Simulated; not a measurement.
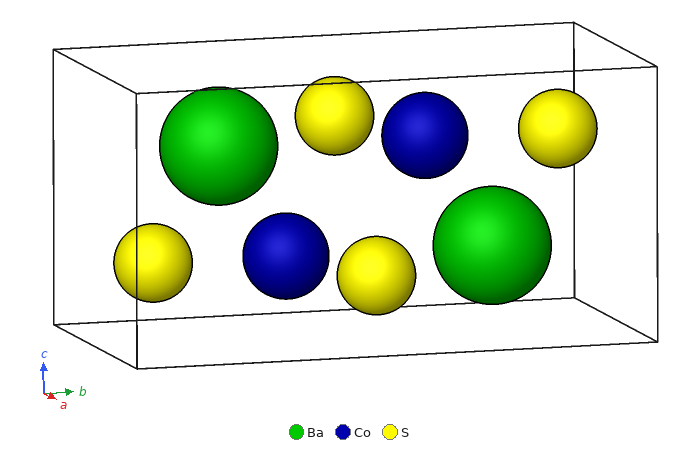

Shown here is a spheres-only view of the crystal, taken slightly off an axis. The wireframe shows the simulation cell.

```
CELL_PARAMETERS angstrom
4.64535 0.00000 0.00000
0.00000 9.07840 0.00000
-0.03484 0.00000 4.64217
ATOMIC_POSITIONS crystal
Ba 0.75000 0.19760 0.75000
Ba 0.25000 0.80240 0.25000
Co 0.75000 0.59380 0.75000
Co 0.25000 0.40620 0.25000
S 0.75000 0.84900 0.75000
S 0.25000 0.15100 0.25000
S 0.75000 0.50000 0.25000
S 0.25000 0.50000 0.75000
```

Setup: DFT, PAW plane waves, r2SCAN; a kinetic-energy cutoff of 500 eV, Brillouin-zone sampling on a 4×2×4 mesh, Fermi-Dirac smearing of 0.1 eV, collinear spins. The state is ferromagnetic.

### How charged are the atoms, by the Bader scheme?

Ba +1.51 e; Co +0.89 e; S -1.31 to -1.09 e.

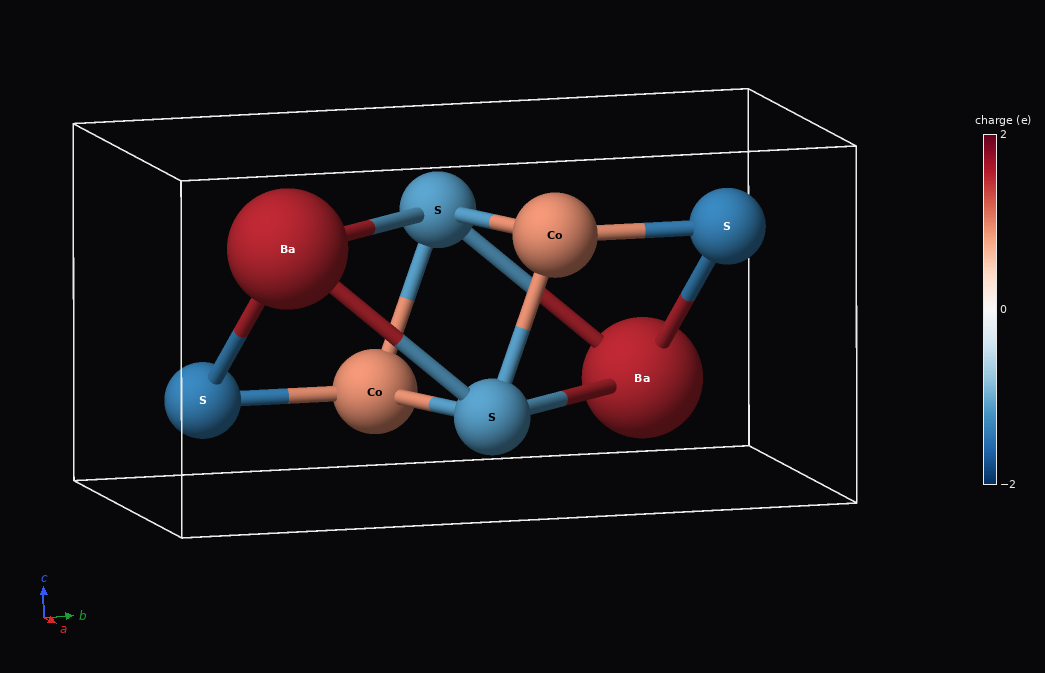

The atoms coloured by those charges.

The picture shows a measured structure from the Crystallography Open Database, scaled to 104.8 % of the listed volume; the geometry isn't optimised. It went into a calculation with the program.

The run behind this (8 atoms in its input) took 6.5 min on one thread (processor not recorded). The program was a development build.
